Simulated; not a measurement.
Band-structure calculation of ZnS

The run: band-structure calculation of ZnS (R3m, 6 atoms in the cell). Method and program: DFT, r2SCAN, plane waves, PAW, no spin polarisation.

The structure derives from a Materials Project entry. The geometry comes from this level: r2SCAN.

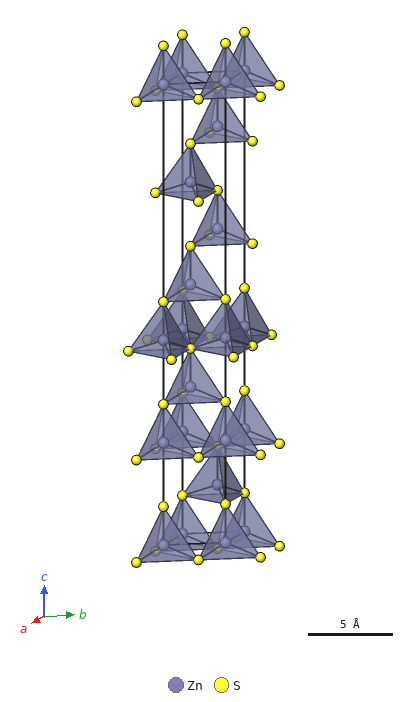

**Figure 1.** The structure (polyhedral view of the cell 3 times as large as that of the calculation, set on its symmetry axes, seen slightly off an axis; polyhedra are completed across the faces of the cell). An atom can appear more than once, as a periodic image.

## The input
```yaml
crystal:
  lattice:
    - [1.9034643333, 1.0989656452, 9.3548591394]
    - [-1.9034643333, 1.0989656452, 9.3548591394]
    - [0.0, -2.1979312904, 9.3548591394]
  atoms:
    - { symbol: Zn, position: [0.9999752234, 0.9999752234, 0.9999752234] }
    - { symbol: Zn, position: [0.2222749271, 0.2222749271, 0.2222749271] }
    - { symbol: Zn, position: [0.4445585037, 0.4445585037, 0.4445585037] }
    - { symbol: S, position: [0.0832701742, 0.0832701742, 0.0832701742] }
    - { symbol: S, position: [0.5278391406, 0.5278391406, 0.5278391406] }
    - { symbol: S, position: [0.3054080311, 0.3054080311, 0.3054080311] }
kpoints:
  mp_grid: { grid: [8, 8, 8] }
  band_path:
    path:
      - [0.0, 0.0, 0.0]
      - [-0.5, -0.5, -0.5]
      - [-0.5, -0.1758669768, -0.8241330232]
      - [-0.1758669768, 0.1758669768, -0.5]
      - [0.0, 0.0, -0.5]
      - [0.0, 0.3379334884, -0.3379334884]
      - [-0.3379334884, 0.0, -0.6620665116]
      - [-0.5, 0.0, -0.5]
    npoints: 1
hamiltonian:
  xc: r2scan
scf:
  occupations: { method: fixed }
  n_extra_bands: 5
output:
  forces: true
  stress: true
  eigenvalues: true
```

Hardware: 4 threads of Arm Neoverse V1, 24 GiB of memory available, shared host.

Launched with:
```bash
dft run input.yaml --threads 4 --pin off --max-ram 5529MiB --backend cpu --events-out ev --progress --plain --runs-dir out
```

## What the program printed
```
basis.fft_grid_basis auto: the FFT boxes are laid along the combinations [[1, 0, -1], [0, 1, -1], [0, 0, 1]] of the cell's own vectors, 3.807, 3.807 and 9.610 Å long. The dense box has 30×30×72 points. Along the cell's own vectors, as sized, it would have 72×72×72, 5.76 times as many. Of the 6 symmetry operations that the crystal satisfies within crystal.symmetry.tolerance (time reversal apart; of a slab, those that keep its plane) the dense box along the cell's own vectors carries 6, and the one as laid loses 4 of those. basis.fft_grid_basis: typed keeps the cell's own vectors: state it where this run's energies or levels are differenced outside the engine with another run's, or held beside a run that keeps those vectors.
scf.n_extra_bands = 5 over 27 filled bands (N_el = 54.0): the run solves 32 bands
Engine: dft, aarch64-unknown-linux-gnu
Pseudopotentials: kind: paw
Pseudopotential: Zn, paw, valence charge 12, recommended cutoff 500 eV (meta_gga), Zn.paw
Pseudopotential: S, paw, valence charge 6, recommended cutoff 500 eV (meta_gga), S.paw
Functional definition: r2SCAN
  parameter k0 = 0.174
  parameter k1 = 0.065
  parameter a1 = 4.9479
  exchange = r2scan_x(k0 = k0, k1 = k1, a1 = a1)
  correlation = r2scan_c
Crystal: 6 atoms, lattice volume = 117.413 Å³
Basis set: ecut = 500 eV, 2951 PW (Γ), FFT grids on a1−a3, a2−a3, a3, exchange–correlation on 120×120×288 points (64 copies of the dense FFT grid, shifted against one another)
Bands: 32, of which v1, the nominal top of the filled ones, is band 27 counted from 1 (26 counted from 0)
Symmetry: 6 space group operations
Space group: R3m (ITA 160), of the structure as read, at distance tolerance 4.9e-5 Å
k-points: 65 of 512 (time reversal used)
Non-local potential: Zn, projectors of the file, l = 0: 2, l = 1: 2, l = 2: 3, l = 3: 1
Non-local potential: S, projectors of the file, l = 0: 2, l = 1: 2, l = 2: 2
PAW form: soft (Blöchl's): semilocal exchange-correlation on the pseudo side does not see the compensation charge
PAW frozen core: Zn, regenerated for the run's functional (the file was generated under x = pbe(κ = 0.804, μ = 0.2195149727645171), c = pbe(β = 0.06672455060314922))
PAW frozen core: S, regenerated for the run's functional (the file was generated under x = pbe(κ = 0.804, μ = 0.2195149727645171), c = pbe(β = 0.06672455060314922))
PAW one-centre angular grid: Zn, 590 points (default); XC on 261 of its mesh's 2673 points in the sphere
PAW one-centre angular grid: S, 302 points (default); XC on 160 Gauss nodes
Initial density: superposition of atomic densities (neutral atoms: chi_scale 0, normalization atom), corrected by the library's trained network
Initial wavefunctions: pseudopotential atomic-orbital guess
Functional: x = r2scan, c = r2scan; τ floored in thin density (d = 2e-4 eV/Å³)
SCF iter   1: F=—  HF=-12700.346789 eV  |F-HF|=—  |Δ(HF+E_count)|=         —  Δρ=1.54e-2  dr2=1.40e-1  dr2_τ=2.00e-2  ethr=1.77e-3  ⟨swp⟩=5.3  Hψ=8524  notcnv=0  defer=142
preconditioner: auto → Resta (q_TF=auto, 2.397 Å⁻¹)  ε∞=6.1  [insulator: Δε(μ)=2.738 eV  Ē_g=11.180 eV  n_scr=30 (ndim 8)  ℏωp=25.2 eV  f_vac=0.034  ε∞_Penn≈6.1]
SCF iter   2: F=—  HF=-12700.346478 eV  |F-HF|=—  |Δ(HF+E_count)|=   3.11e-4  Δρ=2.39e-3  dr2=4.05e-3  dr2_τ=7.96e-4  ethr=2.58e-4  ⟨swp⟩=2.6  Hψ=4364  notcnv=0  defer=187
SCF iter   3: F=—  HF=-12700.341798 eV  |F-HF|=—  |Δ(HF+E_count)|=   4.68e-3  Δρ=3.28e-3  dr2=5.91e-3  dr2_τ=4.38e-5  ethr=7.50e-6  ⟨swp⟩=2.5  Hψ=3759  notcnv=0  defer=195
SCF iter   4: F=—  HF=-12700.341309 eV  |F-HF|=—  |Δ(HF+E_count)|=   4.89e-4  Δρ=7.01e-4  dr2=3.15e-4  dr2_τ=1.19e-5  ethr=7.50e-6  ⟨swp⟩=3.0  Hψ=3657  notcnv=0  defer=195
SCF iter   5: F=—  HF=-12700.341353 eV  |F-HF|=—  |Δ(HF+E_count)|=   4.40e-5  Δρ=1.65e-4  dr2=2.56e-5  dr2_τ=7.26e-7  ethr=5.84e-7  ⟨swp⟩=2.0  Hψ=3770  notcnv=0  defer=76
SCF iter   6: F=—  HF=-12700.341363 eV  |F-HF|=—  |Δ(HF+E_count)|=   9.67e-6  Δρ=5.26e-5  dr2=2.18e-6  dr2_τ=1.20e-8  ethr=4.75e-8  ⟨swp⟩=2.0  Hψ=3771  notcnv=0  defer=66
SCF iter   7: F=—  HF=-12700.341364 eV  |F-HF|=—  |Δ(HF+E_count)|=   8.89e-7  Δρ=3.50e-5  dr2=8.30e-7  dr2_τ=7.54e-9  ethr=4.03e-9  ⟨swp⟩=2.0  Hψ=3576  notcnv=0  defer=67
SCF iter   8: F=-12700.341363 eV  HF=-12700.341363 eV  |F-HF|=1.42e-8  |Δ(HF+E_count)|=   5.08e-7  Δρ=7.27e-6  dr2=5.30e-8  dr2_τ=1.01e-9  ethr=1.85e-10  ⟨swp⟩=9.0  Hψ=12083  notcnv=0
SCF 1 converged in 8 iterations: F = -12700.341363 eV  dr2 = 5.30e-8
  greatest PAW one-centre occupation: 0.983 electrons in one spin orbital (limit 2), on the Zn atom at site 2 (counted from 0), in its partial waves of l = 2
```

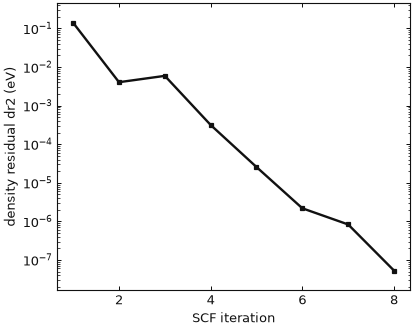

**Figure 2.** Convergence of the self-consistent field: density residual dr2 against the SCF iteration. The residual falls almost steadily, with no more than small rises.

```
NSCF: frozen V_eff on 8 k-points
SCF converged after 8 iterations
Free energy (F): -12700.341363 eV
Harris-Foulkes:  -12700.341363 eV  (|F-HF|=1.42e-8)
Internal energy: -12700.341363 eV  (E = F + TS)
E sigma→0 (E₀):  -12700.341363 eV
Fermi energy:    5.627598 eV
--- Per-component energies (eV) ---
  E_band       = -3.410075
  E_kinetic    = 712.762007
  E_local      = -6130.095151  (includes V_loc(G=0)·N_el)
  E_nonlocal   = 1939.890644
  E_hartree    = 2572.453346
  E_xc         = -647.409054
  E_vxc        = -444.734678  (∫ρ·V_xc dr)
  E_paw        = -7379.804609  (= ΣΔE_a)
  E_vpaw       = -1248.139866  (= ΣTr[D̂ρ^β])
  E_aug_tail   = -0.000188  (compensation charges beyond the density's cutoff)
  E_vtau       = 21.996679  (kinetic-family band-sum trace: ∫τ·v_τ [+ j·A + Jᵃ·Aᵃ] dr)
  E_ewald      = -3767.261202
  E_core_change = -0.877156  (= ΣΔE_core)
  E_smearing   = -0.000000  (= −TS)
  E_closure    = -0.000000  (closes the sum)
  Σ components = -12700.341363   (vs F -12700.341363, Δ=0.00e0)
--- Forces (eV/Å), atoms counted from 1 ---
  atom   1  Zn     0.00000000    -0.00000000     0.00221129
  atom   2  Zn     0.00000000    -0.00000000     0.00263370
  atom   3  Zn     0.00000000     0.00000000     0.00280185
  atom   4  S      0.00000000    -0.00000000    -0.00224163
  atom   5  S      0.00000000     0.00000000    -0.00349019
  atom   6  S      0.00000000     0.00000000    -0.00195139
  max |Σ_I F_I| component: 3.64e-5 eV/Å
--- Stress (GPa, compression-positive) ---
        0.042401       0.000000       0.000000
        0.000000       0.042401       0.000000
       -0.000000      -0.000000       0.029976
  P = ⅓ Tr σ = 0.0383 GPa (0.383 kbar)
--- Band table (eV; the first three rows and the last of 65) ---
  k-point 0: bands = ["-8.1253", "-7.4407", "-7.4314", "-0.9065", "-0.8979", "-0.8979", "-0.8264", "-0.8264", "-0.8165", "-0.8165", "-0.7509", "-0.7416", "-0.3874", "-0.3874", "-0.3520", "-0.3520", "-0.3313", "-0.3313", "1.6365", "1.6487", "4.9204", "4.9204", "4.9262", "4.9262", "5.5708", "5.6276", "5.6276", "8.3826", "9.4641", "9.6206", "12.4167", "12.4167"]
  k-point 1: bands = ["-8.0154", "-7.3968", "-7.3230", "-0.9047", "-0.8848", "-0.8759", "-0.8374", "-0.8087", "-0.7969", "-0.7868", "-0.7464", "-0.6949", "-0.3975", "-0.3903", "-0.3487", "-0.3469", "-0.3277", "-0.3171", "1.5370", "1.8553", "4.1088", "4.3447", "4.6607", "4.7374", "4.7614", "5.4349", "5.4915", "9.1364", "10.1257", "10.3045", "12.0289", "12.2384"]
  k-point 2: bands = ["-7.7216", "-7.2272", "-7.1156", "-0.9099", "-0.8662", "-0.8301", "-0.8280", "-0.7514", "-0.7239", "-0.7137", "-0.6978", "-0.5999", "-0.4073", "-0.3834", "-0.3390", "-0.3314", "-0.3184", "-0.2707", "1.4267", "1.8670", "2.8721", "3.3228", "3.5325", "4.1732", "4.2673", "5.0448", "5.1617", "9.8873", "10.3690", "10.5902", "11.6134", "12.0485"]
  k-point 64: bands = ["-7.9181", "-7.9095", "-7.1609", "-0.9123", "-0.8965", "-0.8840", "-0.8840", "-0.8616", "-0.8616", "-0.7948", "-0.7948", "-0.3836", "-0.3836", "-0.3634", "-0.3634", "-0.3237", "-0.3237", "-0.1633", "0.1598", "3.9057", "3.9265", "4.7120", "4.7120", "5.3730", "5.3730", "5.3838", "5.3838", "9.3026", "9.4579", "9.6076", "12.3667", "12.4376"]
```

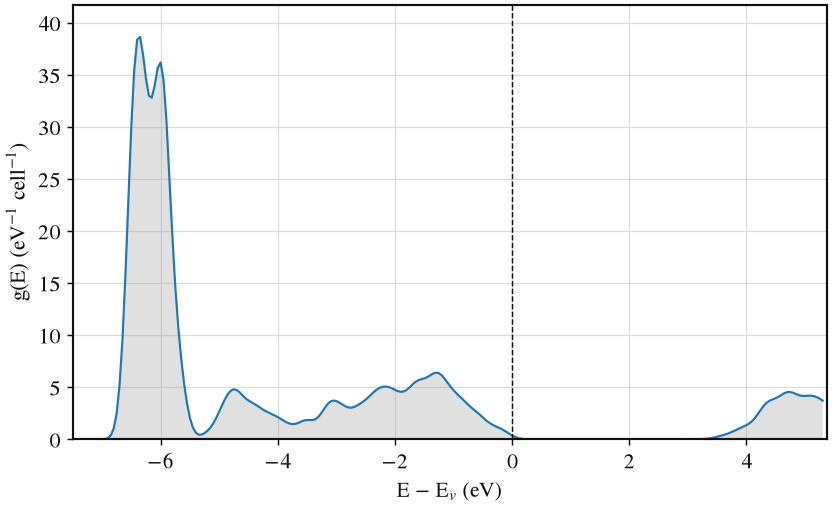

**Figure 3.** Density of states (the curve is built from the levels of the k mesh with Gaussians 0.3 eV wide, which also blur the band edges), with energies from the valence-band top. There is a gap of 2.76 eV on the k-point mesh. Small ripples come from the finite k-point mesh.

## Summary

| quantity | value |
| --- | --- |
| outcome | converged |
| space group (tolerance 0.01 Å) | R3m (160) |
| electrons treated | 54 |
| free energy | −12700.3414 eV |
| Fermi energy | 5.628 eV |
| gap on the k-point mesh | 2.76 eV |
| pressure | 0.04 GPa |
| largest force (length of the vector) | 0.003 eV/Å |
| wall time | 18 s (CPU time 72 s) |
| peak memory | 0.73 GiB |
